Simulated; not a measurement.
# Ti: a failed or faulty run and its cure

System: Ti (Ibam, 6 atoms in the cell).
Method of run A: DFT, LDA, plane waves, PAW, PAW set soft_1, no spin polarisation.

The structure derives from a Materials Project entry. Some settings of this run were made unusual or wrong on purpose. Text and figures count atoms from 1; the logs count them from 0 in places.

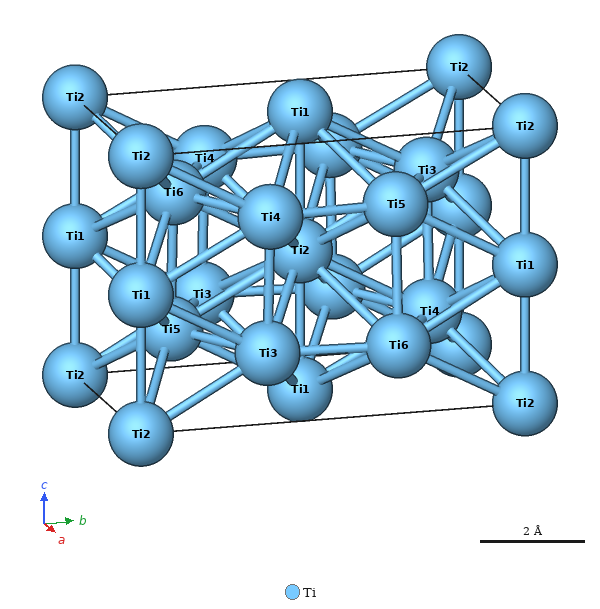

Figure 1. The structure (ball-and-stick view of the cell 2 times as large as that of the calculation, set on its symmetry axes, seen slightly off an axis; atoms are numbered from 1 in the order of the input). An atom can appear more than once, as a periodic image. Near neighbours in the periodic cell (some may lie outside the picture): Ti has 14 Ti at 2.77 to 2.99 Å; Ti has 11 Ti at 2.57 to 2.99 Å.

## Input file, run A
```yaml
crystal:
  lattice:
    - [-4.4510581761, 0.0, 0.0]
    - [-2.225529088, 3.8547294542, 2.7704392764]
    - [-2.225529088, 3.8547294542, -2.7704392764]
  atoms:
    - { symbol: Ti, position: [0.0, 0.5, 0.5] }
    - { symbol: Ti, position: [0.0, 0.0, 0.0] }
    - { symbol: Ti, position: [0.6883918377, 0.5833333333, 0.0833333333] }
    - { symbol: Ti, position: [0.6449414957, 0.0833333333, 0.5833333333] }
    - { symbol: Ti, position: [0.3550585043, 0.4166666667, 0.9166666667] }
    - { symbol: Ti, position: [0.3116081623, 0.9166666667, 0.4166666667] }
basis:
  ecutwfc: "80 eV"
kpoints:
  mp_grid: { grid: [10, 10, 10] }
hamiltonian:
  xc: lda
  pseudopotentials: { kind: paw, paw: { folder: soft_1 } }
scf:
  occupations: { method: gaussian, width: 0.15 }
  max_iter: 100
output:
  forces: true
  eigenvalues: true
  stress: true
```

Launched with:
```bash
dft run input.yaml --threads 4 --pin off --max-ram 8192MiB --backend cpu --events-out ev --progress --plain --runs-dir out
```

Hardware: 4 threads of Arm Neoverse N1, 98 GiB of memory available, shared host.

## Output, shortened to warnings, some set-up lines, iterations and results (run A)
```
Warning: basis.ecutwfc = 80 eV is below the records' recommended 420 eV, and the density's cutoff is lower with it unless basis.ecutrho_ratio is high enough to keep the records' density cutoff: compare with a run at a higher cutoff
Warning: [file] the record states the generating functional pbe (its physics header spells it `PBE`), which answers neither for hamiltonian.xc's functional nor for the lda family's — results may be inconsistent (PPs are generated against a specific XC)
Basis set: ecut = 80 eV, 151 PW (Γ)
Symmetry: 8 space group operations
k-points: 171 of 1000
Initial density: superposition of atomic densities (chi_scale 0.1, normalization cell)
[...]
SCF iter   1: F=—  HF=-14186.460308 eV  |F-HF|=—  |Δ(HF+E_count)|=         —  Δρ=7.96e-1  dr2=4.32e2  ethr=3.10e-3  ⟨swp⟩=1.0  Hψ=26424  notcnv=0
SCF iter   2: F=—  HF=-13987.972269 eV  |F-HF|=—  |Δ(HF+E_count)|=    1.98e2  Δρ=4.95e-1  dr2=1.81e2  ethr=3.10e-3  ⟨swp⟩=2.1  Hψ=16103  notcnv=0  defer=342
SCF iter   3: F=—  HF=-13846.833060 eV  |F-HF|=—  |Δ(HF+E_count)|=    1.41e2  Δρ=5.60e-2  dr2=3.09e0  ethr=3.10e-3  ⟨swp⟩=5.1  Hψ=20565  notcnv=0  defer=340
SCF iter   4: F=—  HF=-13846.062076 eV  |F-HF|=—  |Δ(HF+E_count)|=   7.71e-1  Δρ=9.35e-3  dr2=5.13e-2  ethr=3.10e-3  ⟨swp⟩=3.6  Hψ=15550  notcnv=0  defer=316
SCF iter   5: F=—  HF=-13846.043292 eV  |F-HF|=—  |Δ(HF+E_count)|=   1.88e-2  Δρ=1.81e-3  dr2=1.78e-3  ethr=7.12e-5  ⟨swp⟩=2.3  Hψ=9986  notcnv=0  defer=304
SCF iter   6: F=—  HF=-13846.042845 eV  |F-HF|=—  |Δ(HF+E_count)|=   4.47e-4  Δρ=2.70e-4  dr2=1.09e-4  ethr=2.48e-6  ⟨swp⟩=2.2  Hψ=9494  notcnv=0  defer=302
SCF iter   7: F=—  HF=-13846.042817 eV  |F-HF|=—  |Δ(HF+E_count)|=   2.79e-5  Δρ=6.65e-5  dr2=6.72e-6  ethr=1.52e-7  ⟨swp⟩=2.2  Hψ=9540  notcnv=0  defer=299
SCF iter   8: F=—  HF=-13846.042815 eV  |F-HF|=—  |Δ(HF+E_count)|=   2.61e-6  Δρ=1.05e-5  dr2=1.09e-7  ethr=9.34e-9  ⟨swp⟩=2.1  Hψ=9483  notcnv=0  defer=300
SCF iter   9: F=-13846.042815 eV  HF=-13846.042815 eV  |F-HF|=8.15e-10  |Δ(HF+E_count)|=   3.43e-8  Δρ=1.41e-6  dr2=1.95e-9  ethr=1.39e-10  ⟨swp⟩=11.1  Hψ=28926  notcnv=0
SCF 1 converged in 9 iterations: F = -13846.042815 eV  dr2 = 1.95e-9
SCF converged after 9 iterations
Free energy (F): -13846.042815 eV
Harris-Foulkes:  -13846.042815 eV  (|F-HF|=8.15e-10)
Internal energy: -13845.986909 eV  (E = F + TS)
E sigma→0 (E₀):  -13846.014862 eV
Entropy (-TS):   -0.055905 eV (-9.318 meV/atom)
Fermi energy:    19.920843 eV
--- Per-component energies (eV) ---
  E_band       = -1134.187896
  E_kinetic    = 1827.076166
  E_local      = -3018.871668  (includes V_loc(G=0)·N_el)
  E_nonlocal   = -2.897797
  E_hartree    = 800.767854
  E_xc         = -770.468019
  E_vxc        = -977.577483  (∫ρ·V_xc dr)
  E_paw        = -5544.867026  (= ΣΔE_a)
  E_vpaw       = -563.619109  (= ΣTr[D̂ρ^β])
  E_aug_tail   = 0.166264  (compensation charges beyond the density's cutoff)
  E_ewald      = -7138.848388
  E_core_change = 1.955704  (= ΣΔE_core)
  E_smearing   = -0.055905  (= −TS)
  E_closure    = 0.000000  (closes the sum)
  Σ components = -13846.042815   (vs F -13846.042815, Δ=0.00e0)
--- Forces (eV/Å), atoms counted from 1 ---
  atom   1  Ti     0.00000000     0.00000000     0.00000000
  atom   2  Ti    -0.00000000     0.00000000    -0.00000000
  atom   3  Ti    -0.32578072     0.37193558     0.00000000
  atom   4  Ti     0.32578072     0.37193558    -0.00000000
  atom   5  Ti    -0.32578072    -0.37193558     0.00000000
  atom   6  Ti     0.32578072    -0.37193558    -0.00000000
  max |Σ_I F_I| component: 5.55e-17 eV/Å
--- Stress (GPa, compression-positive) ---
      -12.995429       0.000000       0.000000
        0.000000      -5.850509       0.000000
        0.000000       0.000000     -36.570064
  P = ⅓ Tr σ = -18.4720 GPa (-184.720 kbar)
```

What should be changed in this input?

Answer. The input was spoiled on purpose: a cutoff far too low (`basis.ecutwfc`). The plane-wave basis is far from complete, so energies, forces and above all the stress are wrong. The program still converged; that alone doesn't make its numbers results for the intended system. The program warns: the cutoff is below the recommended one; the PAW datasets were made with another functional.

A run of the same system that converges differs from this input as follows (lines with − go, lines with + come):
```diff
-  ecutwfc: "80 eV"
+  ecutwfc: 520.0
-  max_iter: 100
```

## Output, shortened to warnings, some set-up lines, iterations and results (run B)
```
Warning: [file] the record states the generating functional pbe (its physics header spells it `PBE`), which answers neither for hamiltonian.xc's functional nor for the lda family's — results may be inconsistent (PPs are generated against a specific XC)
Basis set: ecut = 520 eV, 2573 PW (Γ)
Symmetry: 8 space group operations
k-points: 171 of 1000
Initial density: superposition of atomic densities (chi_scale 0.1, normalization cell)
[...]
SCF iter   1: F=—  HF=-14703.319543 eV  |F-HF|=—  |Δ(HF+E_count)|=         —  Δρ=6.34e-2  dr2=4.20e0  ethr=3.10e-3  ⟨swp⟩=6.0  Hψ=25704  notcnv=0
SCF iter   2: F=—  HF=-14702.248704 eV  |F-HF|=—  |Δ(HF+E_count)|=    1.07e0  Δρ=2.77e-2  dr2=8.36e-1  ethr=3.10e-3  ⟨swp⟩=2.9  Hψ=12807  notcnv=0  defer=193
SCF iter   3: F=—  HF=-14701.998245 eV  |F-HF|=—  |Δ(HF+E_count)|=   2.50e-1  Δρ=5.96e-3  dr2=3.46e-2  ethr=1.16e-3  ⟨swp⟩=2.2  Hψ=10443  notcnv=0  defer=193
SCF iter   4: F=—  HF=-14701.996874 eV  |F-HF|=—  |Δ(HF+E_count)|=   1.37e-3  Δρ=1.98e-3  dr2=5.12e-3  ethr=4.81e-5  ⟨swp⟩=2.1  Hψ=10373  notcnv=0  defer=193
SCF iter   5: F=—  HF=-14701.996442 eV  |F-HF|=—  |Δ(HF+E_count)|=   4.32e-4  Δρ=5.46e-4  dr2=3.71e-4  ethr=7.11e-6  ⟨swp⟩=1.8  Hψ=7808  notcnv=0  defer=193
SCF iter   6: F=—  HF=-14701.996405 eV  |F-HF|=—  |Δ(HF+E_count)|=   3.68e-5  Δρ=1.12e-4  dr2=2.10e-5  ethr=5.16e-7  ⟨swp⟩=2.0  Hψ=9112  notcnv=0  defer=193
SCF iter   7: F=—  HF=-14701.996397 eV  |F-HF|=—  |Δ(HF+E_count)|=   8.23e-6  Δρ=2.18e-5  dr2=6.46e-7  ethr=2.92e-8  ⟨swp⟩=2.0  Hψ=8350  notcnv=0  defer=191
SCF iter   8: F=-14701.996397 eV  HF=-14701.996397 eV  |F-HF|=4.67e-8  |Δ(HF+E_count)|=   8.33e-8  Δρ=6.02e-6  dr2=5.60e-8  ethr=1.39e-10  ⟨swp⟩=9.8  Hψ=29405  notcnv=0
SCF 1 converged in 8 iterations: F = -14701.996397 eV  dr2 = 5.60e-8
SCF converged after 8 iterations
Free energy (F): -14701.996397 eV
Harris-Foulkes:  -14701.996397 eV  (|F-HF|=4.67e-8)
Internal energy: -14701.931130 eV  (E = F + TS)
E sigma→0 (E₀):  -14701.963763 eV
Entropy (-TS):   -0.065267 eV (-10.878 meV/atom)
Fermi energy:    14.315515 eV
--- Per-component energies (eV) ---
  E_band       = -847.188767
  E_kinetic    = 1699.753298
  E_local      = -4983.030043  (includes V_loc(G=0)·N_el)
  E_nonlocal   = 392.126786
  E_hartree    = 1986.845512
  E_xc         = -694.408552
  E_vxc        = -875.017274  (∫ρ·V_xc dr)
  E_paw        = -5966.325284  (= ΣΔE_a)
  E_vpaw       = -1054.707627  (= ΣTr[D̂ρ^β])
  E_aug_tail   = -0.000164  (compensation charges beyond the density's cutoff)
  E_ewald      = -7138.848388
  E_core_change = 1.955704  (= ΣΔE_core)
  E_smearing   = -0.065267  (= −TS)
  E_closure    = -0.000000  (closes the sum)
  Σ components = -14701.996397   (vs F -14701.996397, Δ=0.00e0)
--- Forces (eV/Å), atoms counted from 1 ---
  atom   1  Ti     0.00000000    -0.00000000     0.00000000
  atom   2  Ti    -0.00000000     0.00000000    -0.00000000
  atom   3  Ti     0.18265904    -0.10845150     0.00000000
  atom   4  Ti    -0.18265904    -0.10845150    -0.00000000
  atom   5  Ti     0.18265904     0.10845150     0.00000000
  atom   6  Ti    -0.18265904     0.10845150    -0.00000000
  max |Σ_I F_I| component: 8.33e-17 eV/Å
--- Stress (GPa, compression-positive) ---
        0.601975      -0.000000       0.000000
       -0.000000      -0.324857       0.000000
        0.000000       0.000000      -0.295867
  P = ⅓ Tr σ = -0.0062 GPa (-0.062 kbar)
```

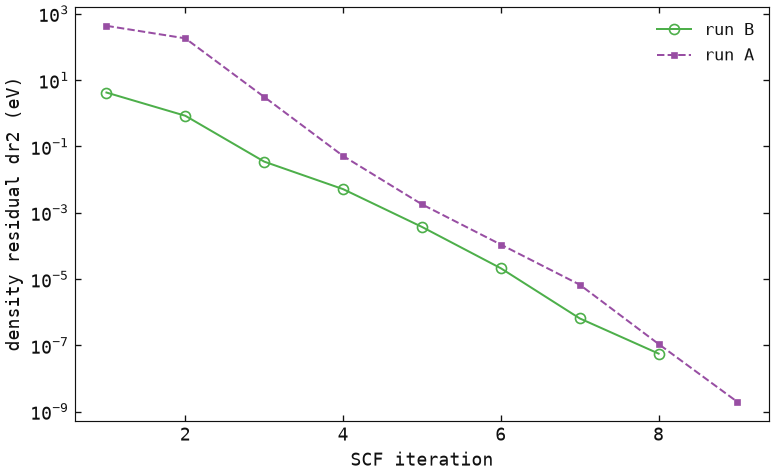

Figure 2. Convergence of the two runs: density residual dr2 against the SCF iteration. Run B takes 8 iterations in all, and run A takes 9.

## The two runs side by side

```tsv
quantity	run A	run B
outcome	converged	converged
free energy per atom (eV)	−2307.6738	−2450.3327
energy per atom, smearing taken to zero (eV)	−2307.6691	−2450.3273
gap on the mesh (eV)	0.00	0.00
pressure (GPa)	−18.47	−0.01
largest force (eV/Å)	0.494	0.212
SCF iterations	9	8
irreducible k-points	171	171
plane waves at Γ	151	2573
wall time (shared host)	3.6 s	30 s
```

The free energy of run B is 142658.9 meV per atom lower, which comes mainly from the change of cutoff or grids; a solver setting shouldn't move a converged energy. The pressure goes from −18.47 to −0.01 GPa. The largest force goes from 0.494 to 0.212 eV/Å. More plane waves can only lower the energy of a fixed Hamiltonian, so the higher cutoff gives the lower value. The lower cutoff gives the lower pressure, as an incomplete plane-wave basis does (Pulay stress). The SCF takes 8 iterations against 9. The plane waves at Γ go from 151 to 2573. On the same kind of shared host run B took about 8.4 times as long.

Notes on run B: The program warns: the PAW datasets were made with another functional.
